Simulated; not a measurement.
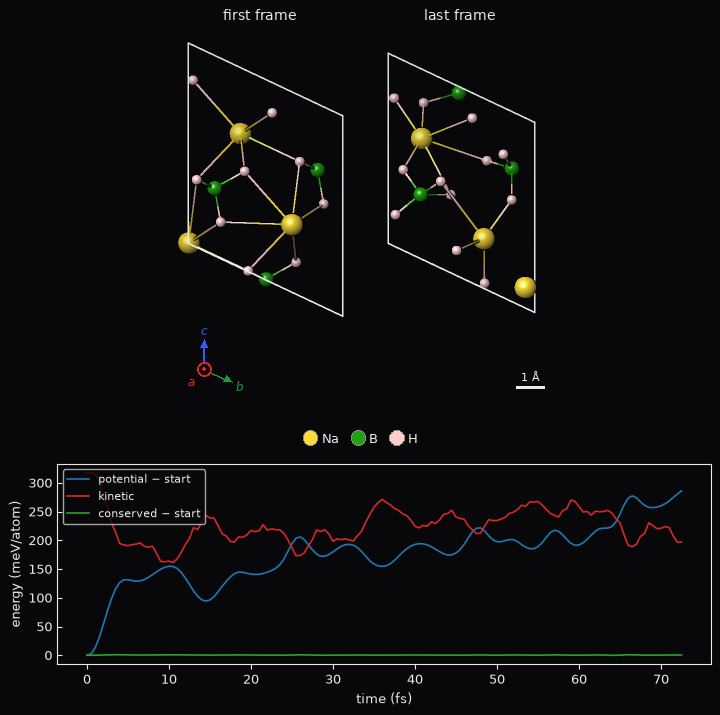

First-principles dynamics of an 18-atom cell of NaBH$_{4}$ (set up in F-43m), 72 fs long. A ball-and-stick model of the simulation cell, seen along the a axis. Bonds to atoms that aren't drawn are left out.

Computed with DFT PBEsol, scalar-relativistic, plane waves, PAW. Set-up: plane-wave cutoff 420 eV; k-point mesh 2 × 2 × 2; Fermi-Dirac smearing 0.224 eV; volume 1.1 times that of the reference crystal; Langevin thermostat and barostat (NPT); set temperature 2600 K; time step 0.5 fs; friction 0.005 per fs; target pressure 10 GPa.

Input
```yaml
crystal:
  lattice:
    - [0.0, 3.1165866056, -3.1165866056]
    - [6.2331732112, 0.0, 0.0]
    - [-3.1165866056, -6.2331732112, -3.1165866056]
  atoms:
    - { symbol: Na, position: [0.3333333333, 0.3333333333, 0.6666666667] }
    - { symbol: Na, position: [0.6666666667, 0.6666666667, 0.3333333333] }
    - { symbol: Na, position: [0.0, 0.0, 0.0] }
    - { symbol: B, position: [0.0, 0.5, 0.0] }
    - { symbol: B, position: [0.3333333333, 0.8333333333, 0.6666666667] }
    - { symbol: B, position: [0.6666666667, 0.1666666667, 0.3333333333] }
    - { symbol: H, position: [0.23265942, 0.38367029, 1.0] }
    - { symbol: H, position: [0.5659927533, 0.7170036233, 0.6666666667] }
    - { symbol: H, position: [0.8993260867, 0.0503369567, 0.3333333333] }
    - { symbol: H, position: [0.92244686, 0.53877657, 0.84489372] }
    - { symbol: H, position: [0.2557801933, 0.8721099033, 0.5115603867] }
    - { symbol: H, position: [0.5891135267, 0.2054432367, 0.1782270533] }
    - { symbol: H, position: [0.76734058, 0.38367029, 1.0] }
    - { symbol: H, position: [0.1006739133, 0.7170036233, 0.6666666667] }
    - { symbol: H, position: [0.4340072467, 0.0503369567, 0.3333333333] }
    - { symbol: H, position: [0.07755314, 0.69388285, 0.15510628] }
    - { symbol: H, position: [0.4108864733, 0.0272161833, 0.8217729467] }
    - { symbol: H, position: [0.7442198067, 0.3605495167, 0.4884396133] }
basis:
  ecutwfc: 420
kpoints:
  mp_grid: { grid: [2, 2, 2], shift: [0.5, 0.5, 0.5] }
hamiltonian:
  xc: pbesol
scf:
  occupations: { method: fermi_dirac, width: 0.2241 }
  lower_state_search: "off"
  convergence: { dr2_threshold: 1.0e-07 }
output:
  forces: true
  stress: true
md:
  timestep: 0.5
  n_steps: 145
  ensemble: npt_langevin
  temperature: 2600.0
  initial_velocities: maxwell_boltzmann
  seed: 25568
  friction: 0.005
  pressure: 10.0
```

Command:
```bash
dft run input.yaml --threads 4 --pin off --max-ram 5120MiB --backend cpu --events-out ev --progress --plain --runs-dir out
```

Question: Check the integration.

Answer: The conserved quantity stays between −0.2 and 0.88 meV per atom of its start. A straight-line fit has a slope that amounts to −0.21 meV per atom over 72 fs (under 0.1 % of the mean kinetic energy), and the ripple about it is 0.7 % of the kinetic energy's fluctuation. With a drift under 2 % and a ripple under 7 %, the integration is accurate. Over the second half the temperature averages 1835 K (spread ±154 K). The potential energy is still drifting at the end, so the run hasn't reached equilibrium. The potential energy in the second half lies on average 212 meV per atom above the first frame. The mean pressure there is 5.3 GPa. The volume ends −14.6 % from the start.

The run took about 9 core-minutes on a shared host.
